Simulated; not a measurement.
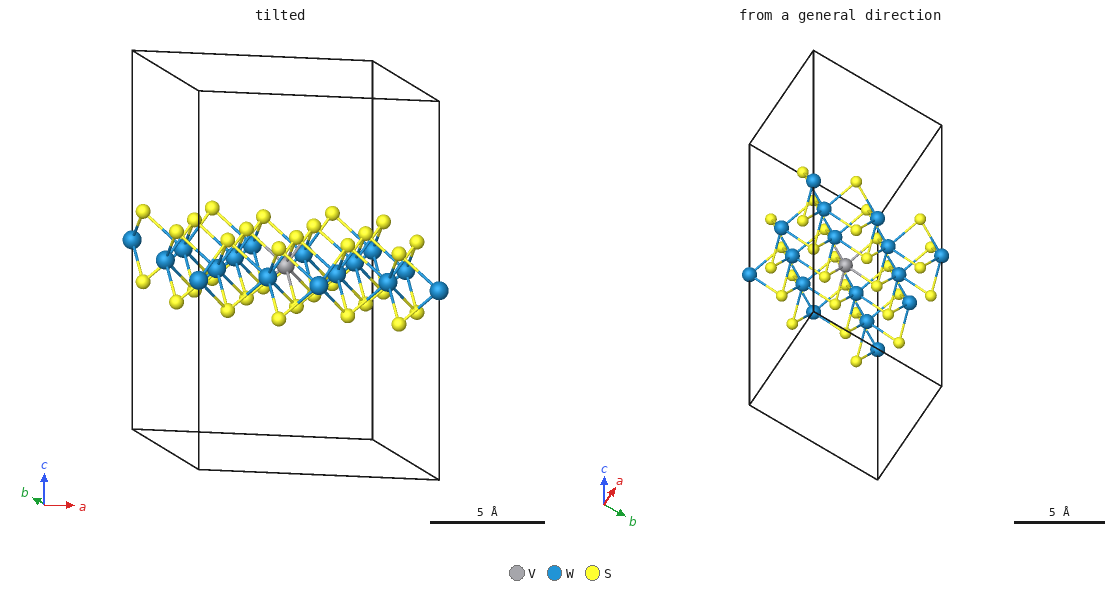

Structure drawing (ball-and-stick), viewed slightly off an axis and from a general direction. The lines enclose the supercell; boundary atoms appear with their images. The host is WS$_{2}$, in a cell of 36 sites, and the cell carries a charge of -1.

### Identify the point defect.

Vanadium on a tungsten site (a substitutional impurity). It is bonded to six S in a trigonal prismatic arrangement at about 2.4 Å. Not all metal-metal contacts are counted.

Computed with DFT PBE+D3(BJ), scalar-relativistic, plane waves, PAW. Settings: plane waves up to 420 eV, a 2×2×2 grid in reciprocal space, Gaussian smearing of 0.01 eV, collinear spins.

### Does the defect leave unpaired spin?

No net moment.

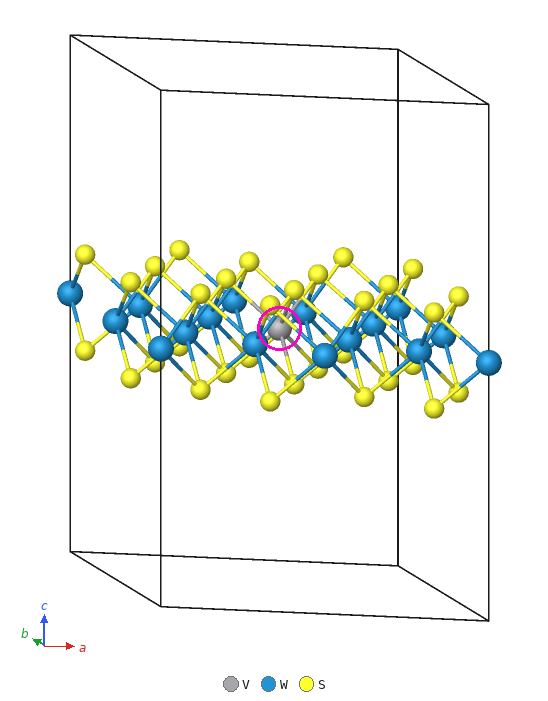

The same cell with a ring at the defect's site.

The atoms were relaxed in the host's cell with the program, DFT PBE+D3(BJ), scalar-relativistic, plane waves, PAW.

Run time: the PBE+D3(BJ) relaxation behind this (36 atoms in its input) took 3.8 min of wall time on 4 threads of AMD EPYC 9R45 (Zen 5), with a peak memory of 8.2 GiB. The machine was shared, and the program was a development build.
